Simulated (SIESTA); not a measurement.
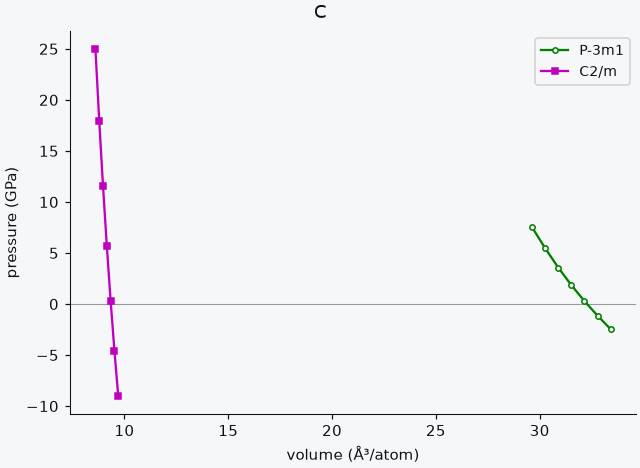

The picture above shows the pressure against volume, with one curve for each structure, for C.

Computed with SIESTA 5.4.2: DFT in numerical atomic orbitals with pseudopotentials, no spin polarisation; energies at scaled volumes of the given cell, shape and fractions fixed, counted from the fit's minimum, third-order Birch-Murnaghan fit. Level: LDA.

occupations Fermi–Dirac; smearing width 0.05 eV; potentials PseudoDojo 0.4 standard, converted to PSML, two zetas on semicore shells.

Settings that differ: P-3m1: k mesh 12×12×2; C2/m: k mesh 13×13×8.

**Order the curves by fitted equilibrium volume, smallest first.**

C2/m 9.347, P-3m1 32.275 Å³/atom.

**Order the curves by fitted bulk modulus, smallest first.**

P-3m1 75.3, C2/m 259.5 GPa.

**For P-3m1: what does the pressure do across the range?**

It falls from 7.52 GPa at volume 29.63 Å³/atom to −2.46 GPa at 33.42 Å³/atom, and changes sign near 32.28 Å³/atom.

Note: mulliken charges mean little with such far-reaching orbitals; the atomic fractions, and in a volume scan the shape, are frozen while scaling, which makes layered, chain and framework solids too stiff.

Run times: of two timed runs behind this (LDA equation of state; inputs of 2 to 4 atoms), the shorter took 2.9 min of wall time and the longer 3.2 min, on one thread of Arm Neoverse V1. The hosts were shared, so the times are rough.
